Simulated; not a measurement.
SnF4

```
CELL_PARAMETERS angstrom
0.00000 -4.05000 0.00000
4.05000 0.00000 0.00000
-2.02500 2.02500 3.96500
ATOMIC_POSITIONS crystal
Sn 0.00000 0.00000 0.00000
F 0.23700 0.23700 0.47400
F 0.76300 0.76300 0.52600
F 0.49224 0.95732 0.94956
F 0.00000 0.50000 0.00000
```

Space group P1; changed on purpose from its base cell (atom 4 (F) moved by (-0.100, -0.200) A along [1 1 0] and z); not relaxed (largest force 1.4 eV/Å); computed pressure about 4 GPa in this cell.

These are results of DFT PBEsol, scalar-relativistic, plane waves, PAW, not measurements.

The density is the valence pseudo-density of a PAW calculation; it isn't the true density close to the nuclei.

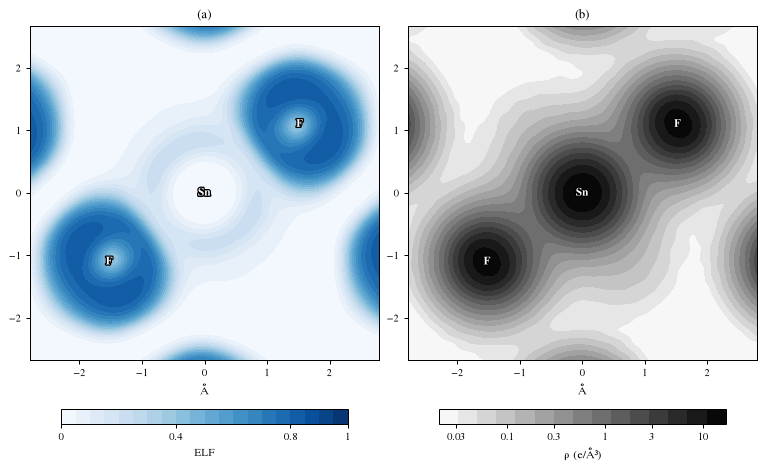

Figure 1. (a) electron localisation function; (b) valence pseudo-density on the (11̄0) plane of the conventional cell.

Q: Read the bonding off the picture.

A: Atoms in the plane: Sn and F.
Sn–F (1.88 Å): the density is about 0.94 e/Å³ at the midpoint; the ELF peaks at about 0.75 in the valence shell of F, 0.6 Å from its nucleus, and is about 0.25 at the midpoint (no localised pair shows between them).
Between the atoms the lowest density in this plane is 0.009 e/Å³.

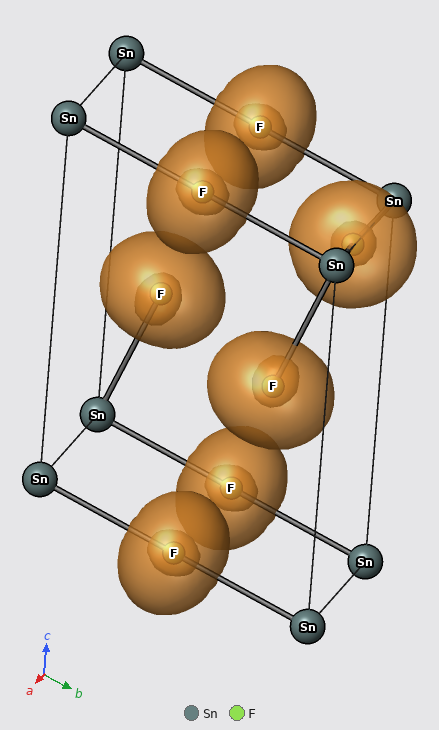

Figure 2. Isosurface of the electron localisation function at 0.7 (orange), seen slightly off an axis. Only the valence region is drawn (cores and ρ < 0.01 e/Å³ removed). Sticks mark near contacts.

Q: Identify the bonds, lone pairs and shells in this picture.

A: At this value the surface marks out four regions wrapped around F (the valence shell of each), counted in one cell of 5 atoms. Regions shared between cells count once. Profiles from the grid: Sn–F (1.97 Å): the ELF peaks at about 0.75 in the valence shell of F, 0.5 Å from its nucleus, and is about 0.20 at the midpoint: no shared electron pair shows on this line.

Q: Metal or insulator at this level of theory?

A: It is gapped, with a Kohn–Sham gap of 3.4 eV at the computed k-points (the band edges may lie off the mesh, which would make the gap smaller).

The PBEsol single point behind this (5 atoms in its input) took 66 s of wall time on one thread of Arm Neoverse V1, with a peak memory of 0.63 GiB. Launch command: `dft run input.yaml --threads 1 --pin off --max-ram 2560MiB --backend cpu --events-out ev --progress --plain --runs-dir out`. The host was shared with other jobs. The program was a development build.
